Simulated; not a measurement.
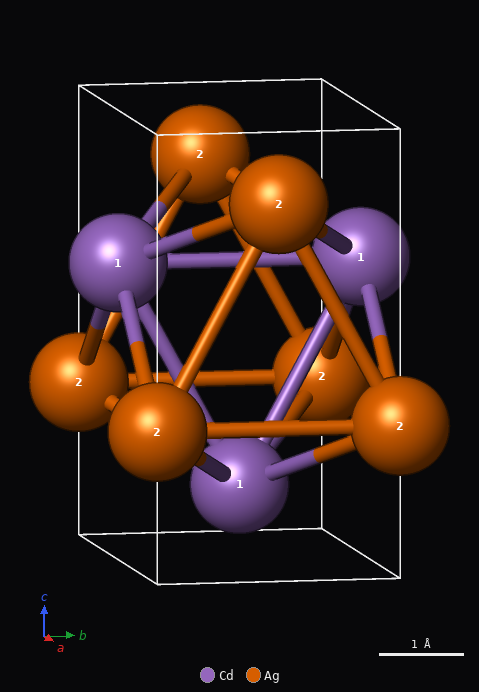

Reference structure: a symmetric starting cell of CdAg. A ball-and-stick model of the conventional cell (2 times the calculation's cell), seen slightly off an axis. Lengths and directions refer to the drawn axes.

Theory: DFT PBEsol, scalar-relativistic, plane waves, PAW. Set-up: plane-wave cutoff 420 eV; k-point mesh 10 × 16 × 16; occupations gaussian; smearing width 0.1 eV; no spin polarisation.

Change: The cell is strained by +10.4 % along c, +4.4 % along a, −1.5 % along b (volume +13.5 %) and atoms are displaced by 0.17 Å relative to the cell: Ag2 0.17 Å along +c, Cd1 0.17 Å along −c. No relaxation follows. The starting cell wasn't computed here and needn't be at equilibrium, so the pressure needn't be due to the change alone.

Input file:
```yaml
crystal:
  lattice:
    - [4.9683901497, 0.0, 0.0]
    - [0.0, 1.453146201, 2.9821217642]
    - [0.0, -1.453146201, 2.9821217642]
  atoms:
    - { symbol: Cd, position: [0.5, 0.6327829242, 0.6327829242] }
    - { symbol: Ag, position: [0.0, 0.3672170758, 0.3672170758] }
basis:
  ecutwfc: 420
kpoints:
  mp_grid: { grid: [10, 16, 16] }
hamiltonian:
  xc: pbesol
scf:
  occupations: { method: gaussian, width: 0.1 }
output:
  forces: true
  stress: true
  eigenvalues: true
  populations: true
```

Command:
```bash
dft run input.yaml --threads 1 --pin off --max-ram 1331MiB --backend cpu --events-out ev --progress --plain --runs-dir out
```

### What does the calculation give for the changed structure?

Near-neighbour distances before and after: Cd–Cd 3.077 → 3.317 Å, Ag–Ag 3.077 → 3.317 Å, Ag–Cd 2.962 → 3.200 Å, Cd–Cd 2.951 → 2.906 Å. The space group stays Amm2 (No. 38). The pressure is −8.8 GPa (not all of it need come from the change, since the unchanged cell can be under pressure at this level too). The principal stresses (compression positive) are −6.3 GPa along b, −9.5 GPa along a, −10.6 GPa along c. The largest forces, 0.19 eV/Å, act on Cd1 and Ag2; on Ag2 it points along −c. The forces point straight back along the displacements (cosine −1.00).

Drawn alike, the variant:

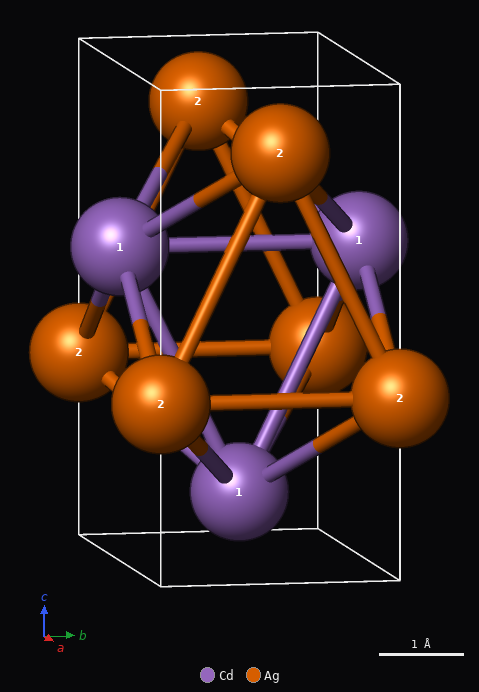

Time and hardware: the PBEsol single point behind this (2 atoms in its input) took 22 s on one thread (processor not recorded). The program was a development build.
